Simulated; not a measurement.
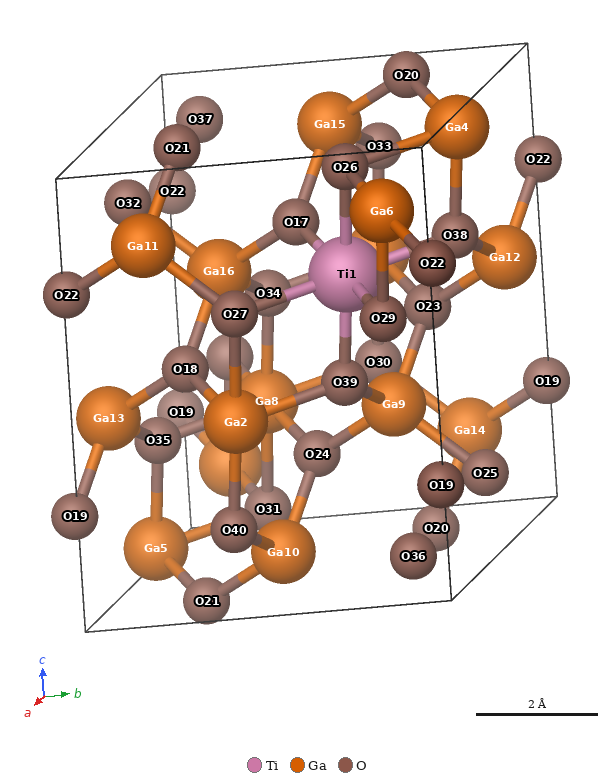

Fig. 1: The structure as given in the input (ball-and-stick view of the cell of the calculation, seen slightly off an axis; atoms are numbered from 1 in the order of the input).

Run report: TiGa15O24, geometry relaxation (part 1 of 4)

TiGa15O24 (defect cell, 40 atoms in the cell), computed with DFT PBE, scalar-relativistic, plane waves, PAW, spin-polarised.

The structure derives from a Materials Project entry. It belongs to a series of runs on one base structure; here: Ti_Ga, charge +0, atoms relaxed at the host's cell. Figures and captions count atoms from 1; the log counts them from 0 in places.

The program's output
```
Engine: dft, aarch64-unknown-linux-gnu
Pseudopotentials: kind: paw
Pseudopotential: Ti, paw, valence charge 12, recommended cutoff 420 eV (normal), Ti.paw
Pseudopotential: Ga, paw, valence charge 13, recommended cutoff 420 eV (normal), Ga.paw
Pseudopotential: O, paw, valence charge 6, recommended cutoff 420 eV (normal), O.paw
Functional definition: PBE
  parameter kappa = 0.804
  parameter beta = 0.06672455060314922
  exchange = pbe_x(kappa = kappa, mu = beta*pi^2/3)
  correlation = pbe_c(beta = beta)
Crystal: 40 atoms, lattice volume = 438.546 Å³
Basis set: ecut = 420 eV, 8573 PW (Γ), exchange–correlation on 108×108×120 points (8 copies of the dense FFT grid, shifted against one another)
Bands: 217, of which v1, the nominal top of the filled ones, is band 176 counted from 1 (175 counted from 0)
Symmetry: 1 space group operations
Space group: P1 (ITA 1), of the structure as read, at distance tolerance 7.6e-5 Å
Magnetic group: BNS 1.1 (UNI 1), of the structure as read, at distance tolerance 7.6e-5 Å
k-points: 4 of 8 (time reversal used)
Non-local potential: Ti, projectors of the file, l = 0: 3, l = 1: 2, l = 2: 3, l = 3: 1
Non-local potential: Ga, projectors of the file, l = 0: 2, l = 1: 2, l = 2: 3, l = 3: 1
Non-local potential: O, projectors of the file, l = 0: 2, l = 1: 2, l = 2: 1
PAW form: soft (Blöchl's): semilocal exchange-correlation on the pseudo side does not see the compensation charge
PAW one-centre angular grid: Ti, 590 points (default); XC on 64 Gauss nodes
PAW one-centre angular grid: Ga, 590 points (default); XC on 64 Gauss nodes
PAW one-centre angular grid: O, 110 points (default); XC on 64 Gauss nodes
Initial density: superposition of atomic densities (chi_scale 0.1, normalization cell, long waves kept (reshape's long-wave potential 0.05 eV rms))
Starting moments: Σ|m| = 1.001 μB on 7 of 40 sites
Initial wavefunctions: pseudopotential atomic-orbital guess
Functional: x = pbe(κ = 0.804, μ = 0.2195149727645171), c = pbe(β = 0.06672455060314922)
SCF iter   1: F=—  HF=-72888.392724 eV  |F-HF|=—  |Δ(HF+E_count)|=         —  Δρ=5.68e-2 (↑5.68e-2 ↓5.28e-2)  dr2=2.97e1  dr2_m=5.96e-1  M=1.000 μB ∫|m|=1.097 μB  β_m=0.30  ethr=3.10e-3  ⟨swp⟩=6.0  Hψ=7062  notcnv=0  defer=22
preconditioner: auto → Resta (q_TF=auto, 2.629 Å⁻¹)  ε∞=4.4  [insulator: Δε(μ)=0.100 eV  Ē_g=17.712 eV  σ=0.020 eV  W_gap=1.00  n_scr=130 (ndim 8)  ℏωp=32.8 eV  f_vac=0.000  D(μ)=0.03/eV (n_scr^D=0)  ε∞_Penn≈4.4]
spin=Collinear: Resta preconditioning applied to the charge; magnetization (m = ρ↑ − ρ↓) channel mixes plain (no charge-response kernel on spin).
SCF iter   2: F=—  HF=-72882.657010 eV  |F-HF|=—  |Δ(HF+E_count)|=    5.74e0  Δρ=3.55e-2 (↑3.55e-2 ↓3.49e-2)  dr2=1.11e1  dr2_m=2.35e-1  M=0.997 μB ∫|m|=1.056 μB  β_m=0.30  ethr=3.10e-3  ⟨swp⟩=2.8  Hψ=3453  notcnv=0  defer=273
SCF iter   3: F=—  HF=-72879.791406 eV  |F-HF|=—  |Δ(HF+E_count)|=    2.87e0  Δρ=2.09e-2 (↑2.09e-2 ↓1.17e-2)  dr2=4.56e0  dr2_m=2.01e-1  M=0.013 μB ∫|m|=0.160 μB  β_m=0.30  ethr=3.10e-3  ⟨swp⟩=3.4  Hψ=3895  notcnv=0  defer=285
SCF iter   4: F=—  HF=-72879.722670 eV  |F-HF|=—  |Δ(HF+E_count)|=   6.87e-2  Δρ=1.99e-2 (↑1.99e-2 ↓1.03e-2)  dr2=3.53e0  dr2_m=2.83e-1  M=1.000 μB ∫|m|=1.057 μB  β_m=0.30  ethr=1.30e-3  ⟨swp⟩=3.0  Hψ=4390  notcnv=0  defer=284
SCF iter   5: F=—  HF=-72879.338227 eV  |F-HF|=—  |Δ(HF+E_count)|=   3.84e-1  Δρ=1.31e-2 (↑1.31e-2 ↓4.25e-3)  dr2=1.50e0  dr2_m=1.47e-1  M=1.000 μB ∫|m|=1.058 μB  β_m=0.30  ethr=1.01e-3  ⟨swp⟩=2.5  Hψ=1649  notcnv=0  defer=286
SCF iter   6: F=—  HF=-72879.290031 eV  |F-HF|=—  |Δ(HF+E_count)|=   4.82e-2  Δρ=3.45e-3 (↑3.45e-3 ↓2.71e-3)  dr2=8.73e-2  dr2_m=1.46e-2  M=0.501 μB ∫|m|=0.676 μB  β_m=0.30  ethr=4.26e-4  ⟨swp⟩=2.8  Hψ=1889  notcnv=0  defer=288
SCF iter   7: F=—  HF=-72879.337766 eV  |F-HF|=—  |Δ(HF+E_count)|=   4.77e-2  Δρ=8.36e-3 (↑8.36e-3 ↓1.62e-3)  dr2=5.98e-1  dr2_m=6.47e-2  M=0.999 μB ∫|m|=1.055 μB  β_m=0.30  ethr=2.49e-5  ⟨swp⟩=3.1  Hψ=2756  notcnv=0  defer=288
SCF iter   8: F=—  HF=-72879.346777 eV  |F-HF|=—  |Δ(HF+E_count)|=   9.01e-3  Δρ=5.41e-3 (↑5.41e-3 ↓1.10e-3)  dr2=2.32e-1  dr2_m=3.02e-2  M=0.500 μB ∫|m|=0.618 μB  β_m=0.30  ethr=2.49e-5  ⟨swp⟩=3.9  Hψ=3076  notcnv=0  defer=288
SCF iter   9: F=—  HF=-72879.329379 eV  |F-HF|=—  |Δ(HF+E_count)|=   1.74e-2  Δρ=2.70e-3 (↑2.70e-3 ↓8.14e-4)  dr2=5.76e-2  dr2_m=8.05e-3  M=0.500 μB ∫|m|=0.681 μB  β_m=0.30  ethr=2.49e-5  ⟨swp⟩=3.0  Hψ=3262  notcnv=0  defer=286
Mixer restart at iter 9: flushing history
spin-set hold released at iteration 9 (site moments contracting): the magnetisation degrees of freedom join the quasi-Newton model from the next iteration; the mixer history was flushed
SCF iter  10: F=—  HF=-72879.341871 eV  |F-HF|=—  |Δ(HF+E_count)|=   1.25e-2  Δρ=7.49e-3 (↑7.49e-3 ↓9.90e-4)  dr2=4.71e-1  dr2_m=5.45e-2  M=0.992 μB ∫|m|=1.055 μB  β_m=0.15  ethr=1.64e-5  ⟨swp⟩=3.2  Hψ=2996  notcnv=0  defer=286  recentre
SCF iter  11: F=—  HF=-72879.327929 eV  |F-HF|=—  |Δ(HF+E_count)|=   1.39e-2  Δρ=1.78e-3 (↑1.78e-3 ↓6.63e-4)  dr2=2.29e-2  dr2_m=3.98e-3  M=0.521 μB ∫|m|=0.715 μB  β_m=0.04  ethr=1.64e-5  ⟨swp⟩=3.0  Hψ=3044  notcnv=0  defer=286
SCF iter  12: F=—  HF=-72879.327477 eV  |F-HF|=—  |Δ(HF+E_count)|=   4.52e-4  Δρ=6.18e-4 (↑6.18e-4 ↓5.01e-4)  dr2=8.57e-4  dr2_m=1.04e-3  M=0.619 μB ∫|m|=0.762 μB  β_m=0.12  ethr=6.52e-6  ⟨swp⟩=2.1  Hψ=1495  notcnv=0  defer=286
SCF iter  13: F=—  HF=-72879.330279 eV  |F-HF|=—  |Δ(HF+E_count)|=   2.80e-3  Δρ=2.72e-3 (↑2.72e-3 ↓4.27e-4)  dr2=5.68e-2  dr2_m=7.91e-3  M=0.753 μB ∫|m|=0.850 μB  β_m=0.19  ethr=2.44e-7  ⟨swp⟩=2.1  Hψ=3107  notcnv=0  defer=286
SCF iter  14: F=—  HF=-72879.329455 eV  |F-HF|=—  |Δ(HF+E_count)|=   8.25e-4  Δρ=6.63e-4 (↑6.63e-4 ↓1.86e-4)  dr2=2.62e-3  dr2_m=5.88e-4  M=0.633 μB ∫|m|=0.789 μB  β_m=0.59  ethr=2.44e-7  ⟨swp⟩=2.0  Hψ=2930  notcnv=0  defer=286
SCF iter  15: F=—  HF=-72879.329950 eV  |F-HF|=—  |Δ(HF+E_count)|=   4.95e-4  Δρ=1.87e-3 (↑1.87e-3 ↓3.07e-4)  dr2=2.71e-2  dr2_m=3.73e-3  M=0.709 μB ∫|m|=0.830 μB  β_m=0.57  ethr=2.44e-7  ⟨swp⟩=2.0  Hψ=2691  notcnv=0  defer=286  recentre
SCF iter  16: F=—  HF=-72879.329474 eV  |F-HF|=—  |Δ(HF+E_count)|=   4.76e-4  Δρ=1.80e-4 (↑1.80e-4 ↓3.17e-5)  dr2=2.71e-4  dr2_m=3.07e-5  M=0.598 μB ∫|m|=0.775 μB  β_m=0.58  ethr=2.44e-7  ⟨swp⟩=2.1  Hψ=2928  notcnv=0  defer=286
SCF iter  17: F=—  HF=-72879.329469 eV  |F-HF|=—  |Δ(HF+E_count)|=   4.59e-6  Δρ=7.16e-5 (↑7.16e-5 ↓1.19e-5)  dr2=3.81e-5  dr2_m=5.23e-6  M=0.604 μB ∫|m|=0.778 μB  β_m=0.78  ethr=7.72e-8  ⟨swp⟩=1.0  Hψ=1522  notcnv=0  defer=286
iter 18 did not close the SCF: its close was put off for a magnetic moment that had not settled (scf_convergence_deferred on its scf_iter line)
SCF iter  18: F=-72879.329467 eV  HF=-72879.329469 eV  |F-HF|=2.48e-6  |Δ(HF+E_count)|=   3.03e-7  Δρ=1.91e-5 (↑1.91e-5 ↓7.89e-6)  dr2=2.97e-6  dr2_m=3.72e-7  M=0.609 μB ∫|m|=0.780 μB  β_m=0.70  ethr=6.41e-9  ⟨swp⟩=15.0  Hψ=13558  notcnv=0
SCF iter  19: F=-72879.329469 eV  HF=-72879.329469 eV  |F-HF|=3.08e-8  |Δ(HF+E_count)|=   7.21e-8  Δρ=4.01e-6 (↑4.01e-6 ↓1.44e-6)  dr2=6.04e-8  dr2_m=1.36e-8  M=0.608 μB ∫|m|=0.780 μB  ethr=8.47e-10  ⟨swp⟩=6.0  Hψ=10440  notcnv=0
SCF 1 converged in 19 iterations: F = -72879.329469 eV  dr2 = 6.04e-8
  greatest PAW one-centre occupation: 0.999 electrons in one spin orbital (limit 2), on the Ti atom at site 0 (counted from 0), in its partial waves of l = 0
relax step   1: F+E_penalty+E_count = -72879.32946894 eV  Δ(F+E_penalty+E_count) = +0.000e0 eV  max|allowed force component| = 4.219e-1 eV/Å  Δτ_max = 0.0000 Å  (19 SCF iters, dr2 threshold 2.25e-5 eV, accepted)
Initial density: handed on by an earlier stage of this run
Starting moments: Σ|m| = 1.001 μB on 7 of 40 sites; this step starts from the density that it was given
Initial wavefunctions: those handed on with the density
iter 1 solved again at ethr=1.36e-5 eV; its pass at ethr=3.10e-3 eV (dr2=4.77e-2 eV) is discarded
SCF iter   1: F=—  HF=-72879.370440 eV  |F-HF|=—  |Δ(HF+E_count)|=         —  Δρ=2.56e-3 (↑2.56e-3 ↓1.80e-3)  dr2=4.80e-2  dr2_m=3.33e-3  M=0.507 μB ∫|m|=0.734 μB  β_m=0.30  ethr=1.36e-5  ⟨swp⟩=1.9  Hψ=4110  notcnv=0  defer=285
preconditioner: auto → Resta (q_TF=auto, 2.629 Å⁻¹)  ε∞=4.8  [insulator: Δε(μ)=0.023 eV  Ē_g=16.852 eV  σ=0.020 eV  W_gap=0.57  n_scr=130 (ndim 8)  ℏωp=32.8 eV  f_vac=0.018  D(μ)=11.50/eV (n_scr^D=78)  ε∞_Penn≈4.8]
spin=Collinear: Resta preconditioning applied to the charge; magnetization (m = ρ↑ − ρ↓) channel mixes plain (no charge-response kernel on spin).
SCF iter   2: F=—  HF=-72879.375612 eV  |F-HF|=—  |Δ(HF+E_count)|=   5.17e-3  Δρ=6.77e-3 (↑6.77e-3 ↓1.57e-3)  dr2=3.71e-1  dr2_m=4.37e-2  M=0.966 μB ∫|m|=1.046 μB  β_m=0.12  ethr=1.36e-5  ⟨swp⟩=2.5  Hψ=2902  notcnv=0  defer=285  recentre
SCF iter   3: F=—  HF=-72879.368444 eV  |F-HF|=—  |Δ(HF+E_count)|=   7.17e-3  Δρ=2.20e-3 (↑2.20e-3 ↓1.51e-3)  dr2=3.53e-2  dr2_m=2.56e-3  M=0.516 μB ∫|m|=0.741 μB  β_m=0.02  ethr=1.36e-5  ⟨swp⟩=2.5  Hψ=2901  notcnv=0  defer=285
SCF iter   4: F=—  HF=-72879.367198 eV  |F-HF|=—  |Δ(HF+E_count)|=   1.25e-3  Δρ=1.40e-3 (↑1.40e-3 ↓1.37e-3)  dr2=1.08e-2  dr2_m=1.55e-4  M=0.584 μB ∫|m|=0.773 μB  β_m=0.13  ethr=1.01e-5  ⟨swp⟩=2.0  Hψ=1614  notcnv=0  defer=285
SCF iter   5: F=—  HF=-72879.365816 eV  |F-HF|=—  |Δ(HF+E_count)|=   1.38e-3  Δρ=1.30e-3 (↑1.30e-3 ↓7.52e-4)  dr2=1.18e-2  dr2_m=1.21e-3  M=0.661 μB ∫|m|=0.807 μB  β_m=0.28  ethr=3.08e-6  ⟨swp⟩=1.1  Hψ=1764  notcnv=0  defer=285
SCF iter   6: F=—  HF=-72879.365249 eV  |F-HF|=—  |Δ(HF+E_count)|=   5.67e-4  Δρ=2.55e-4 (↑2.55e-4 ↓8.92e-5)  dr2=6.41e-4  dr2_m=5.03e-5  M=0.587 μB ∫|m|=0.776 μB  β_m=0.60  ethr=3.08e-6  ⟨swp⟩=2.0  Hψ=2670  notcnv=0  defer=285
SCF iter   7: F=—  HF=-72879.365286 eV  |F-HF|=—  |Δ(HF+E_count)|=   3.68e-5  Δρ=5.66e-5 (↑5.66e-5 ↓3.63e-5)  dr2=5.11e-5  dr2_m=2.83e-6  M=0.603 μB ∫|m|=0.783 μB  β_m=0.71  ethr=1.83e-7  ⟨swp⟩=1.6  Hψ=1452  notcnv=0  defer=285
SCF iter   8: F=—  HF=-72879.365287 eV  |F-HF|=—  |Δ(HF+E_count)|=   5.45e-7  Δρ=3.79e-5 (↑3.79e-5 ↓1.81e-5)  dr2=1.51e-5  dr2_m=1.22e-6  M=0.603 μB ∫|m|=0.782 μB  β_m=0.66  ethr=1.46e-8  ⟨swp⟩=2.0  Hψ=2028  notcnv=0  defer=285
SCF iter   9: F=-72879.365286 eV  HF=-72879.365286 eV  |F-HF|=1.04e-7  |Δ(HF+E_count)|=   4.02e-7  Δρ=8.43e-6 (↑8.43e-6 ↓6.45e-6)  dr2=8.09e-7  dr2_m=3.61e-8  M=0.601 μB ∫|m|=0.781 μB  ethr=3.17e-9  ⟨swp⟩=14.5  Hψ=13490  notcnv=0
SCF 2 converged in 9 iterations: F = -72879.365286 eV  dr2 = 8.09e-7
[... from here on the iterations of each SCF are left out, up to the last one ...]
relax step   2: F+E_penalty+E_count = -72879.36528636 eV  Δ(F+E_penalty+E_count) = -3.582e-2 eV  max|allowed force component| = 1.991e-1 eV/Å  Δτ_max = 0.0193 Å  (9 SCF iters, dr2 threshold 1.11e-5 eV, accepted)
[... from here on the SCF iterations and repeated set-up lines of each step are left out, up to the last step ...]
SCF 3 converged in 11 iterations: F = -72879.375359 eV  dr2 = 8.01e-9
relax step   3: F+E_penalty+E_count = -72879.37535935 eV  Δ(F+E_penalty+E_count) = -1.007e-2 eV  max|allowed force component| = 1.499e-1 eV/Å  Δτ_max = 0.0122 Å  (11 SCF iters, dr2 threshold 2.48e-6 eV, accepted)
SCF 4 converged in 8 iterations: F = -72879.377817 eV  dr2 = 1.45e-7
relax step   4: F+E_penalty+E_count = -72879.37781662 eV  Δ(F+E_penalty+E_count) = -2.457e-3 eV  max|allowed force component| = 5.404e-2 eV/Å  Δτ_max = 0.0183 Å  (8 SCF iters, dr2 threshold 5.00e-6 eV, accepted)
SCF iter   1: F=—  HF=-72879.378423 eV  |F-HF|=—  |Δ(HF+E_count)|=         —  Δρ=1.02e-3 (↑1.02e-3 ↓2.44e-4)  dr2=6.79e-3  dr2_m=1.09e-3  M=0.504 μB ∫|m|=0.734 μB  β_m=0.30  ethr=1.95e-6  ⟨swp⟩=2.0  Hψ=3466  notcnv=0  defer=292
preconditioner: auto → Resta (q_TF=auto, 2.629 Å⁻¹)  ε∞=4.8  [insulator: Δε(μ)=0.023 eV  Ē_g=16.847 eV  σ=0.020 eV  W_gap=0.58  n_scr=130 (ndim 8)  ℏωp=32.8 eV  f_vac=0.018  D(μ)=11.17/eV (n_scr^D=76)  ε∞_Penn≈4.8]
spin=Collinear: Resta preconditioning applied to the charge; magnetization (m = ρ↑ − ρ↓) channel mixes plain (no charge-response kernel on spin).
SCF iter   2: F=—  HF=-72879.379133 eV  |F-HF|=—  |Δ(HF+E_count)|=   7.10e-4  Δρ=2.25e-3 (↑2.25e-3 ↓4.03e-4)  dr2=4.66e-2  dr2_m=4.68e-3  M=0.671 μB ∫|m|=0.812 μB  β_m=0.20  ethr=1.94e-6  ⟨swp⟩=2.0  Hψ=3444  notcnv=0  defer=292  recentre
preconditioner: auto → Kerker (q_TF=auto, 2.629 Å⁻¹)  [metal: Δε(μ)=0.008 eV  Ē_g=16.841 eV  σ=0.020 eV  W_gap=0.23  n_scr=130 (ndim 8)  ℏωp=32.8 eV  f_vac=0.018  D(μ)=16.27/eV (n_scr^D=126)]
spin=Collinear: Kerker preconditioning applied to the charge; magnetization (m = ρ↑ − ρ↓) channel mixes plain (no charge-response kernel on spin).
SCF iter   3: F=—  HF=-72879.378177 eV  |F-HF|=—  |Δ(HF+E_count)|=   9.57e-4  Δρ=5.75e-4 (↑5.75e-4 ↓1.85e-4)  dr2=1.79e-3  dr2_m=3.65e-4  M=0.517 μB ∫|m|=0.746 μB  β_m=0.21  ethr=1.94e-6  ⟨swp⟩=2.0  Hψ=2883  notcnv=0  defer=292
preconditioner: auto → Resta (q_TF=auto, 2.629 Å⁻¹)  ε∞=4.8  [insulator: Δε(μ)=0.023 eV  Ē_g=16.844 eV  σ=0.020 eV  W_gap=0.58  n_scr=130 (ndim 8)  ℏωp=32.8 eV  f_vac=0.018  D(μ)=12.10/eV (n_scr^D=84)  ε∞_Penn≈4.8]
spin=Collinear: Resta preconditioning applied to the charge; magnetization (m = ρ↑ − ρ↓) channel mixes plain (no charge-response kernel on spin).
SCF iter   4: F=—  HF=-72879.378136 eV  |F-HF|=—  |Δ(HF+E_count)|=   4.04e-5  Δρ=1.25e-4 (↑1.24e-4 ↓1.25e-4)  dr2=1.79e-4  dr2_m=3.85e-6  M=0.539 μB ∫|m|=0.757 μB  β_m=0.42  ethr=5.09e-7  ⟨swp⟩=1.5  Hψ=1448  notcnv=0  defer=292
SCF iter   5: F=—  HF=-72879.378169 eV  |F-HF|=—  |Δ(HF+E_count)|=   3.31e-5  Δρ=4.88e-4 (↑4.88e-4 ↓8.59e-5)  dr2=1.95e-3  dr2_m=2.48e-4  M=0.555 μB ∫|m|=0.764 μB  β_m=0.39  ethr=5.11e-8  ⟨swp⟩=2.0  Hψ=2840  notcnv=0  defer=292  recentre
SCF iter   6: F=—  HF=-72879.378121 eV  |F-HF|=—  |Δ(HF+E_count)|=   4.86e-5  Δρ=1.36e-4 (↑1.36e-4 ↓3.21e-5)  dr2=1.59e-4  dr2_m=2.05e-5  M=0.538 μB ∫|m|=0.756 μB  β_m=0.51  ethr=5.11e-8  ⟨swp⟩=2.0  Hψ=1952  notcnv=0  defer=292
SCF iter   7: F=—  HF=-72879.378120 eV  |F-HF|=—  |Δ(HF+E_count)|=   6.40e-7  Δρ=1.31e-5 (↑1.31e-5 ↓6.23e-6)  dr2=1.61e-6  dr2_m=2.21e-7  M=0.532 μB ∫|m|=0.753 μB  β_m=0.60  ethr=4.54e-8  ⟨swp⟩=1.2  Hψ=1446  notcnv=0  defer=292
SCF iter   8: F=—  HF=-72879.378590 eV  |F-HF|=—  |Δ(HF+E_count)|=   4.70e-4  Δρ=3.71e-5 (↑3.71e-5 ↓6.77e-6)  dr2=1.09e-5  dr2_m=1.45e-6  M=0.530 μB ∫|m|=0.752 μB  β_m=0.60  ethr=4.58e-10  ⟨swp⟩=2.1  Hψ=2919  notcnv=0  defer=292
SCF iter   9: F=—  HF=-72879.378590 eV  |F-HF|=—  |Δ(HF+E_count)|=   3.01e-7  Δρ=1.00e-5 (↑1.00e-5 ↓2.03e-6)  dr2=8.03e-7  dr2_m=1.05e-7  M=0.532 μB ∫|m|=0.753 μB  β_m=0.55  ethr=4.58e-10  ⟨swp⟩=2.0  Hψ=2110  notcnv=0  defer=292
SCF iter  10: F=-72879.378590 eV  HF=-72879.378590 eV  |F-HF|=3.35e-10  |Δ(HF+E_count)|=   2.18e-8  Δρ=4.82e-7 (↑4.82e-7 ↓4.17e-7)  dr2=2.27e-9  dr2_m=3.60e-10  M=0.532 μB ∫|m|=0.753 μB  ethr=2.85e-11  ⟨swp⟩=11.0  Hψ=10564  notcnv=0
SCF 5 converged in 10 iterations: F = -72879.378590 eV  dr2 = 2.27e-9
relax step   5: F+E_penalty+E_count = -72879.37858969 eV  Δ(F+E_penalty+E_count) = -7.731e-4 eV  max|allowed force component| = 1.329e-2 eV/Å  Δτ_max = 0.0070 Å  (10 SCF iters, accepted)
```

Cost: the PBE relaxation behind this (40 atoms in its input) took 3.1 min of wall time on 8 threads of Arm Neoverse V1, with a peak memory of 3.6 GiB. Launch command: `dft run input.yaml --threads 8 --pin off --max-ram 16384MiB --backend cpu --events-out ev --progress --plain --runs-dir out`. The machine was shared, so the time is rough. The program was a development build.
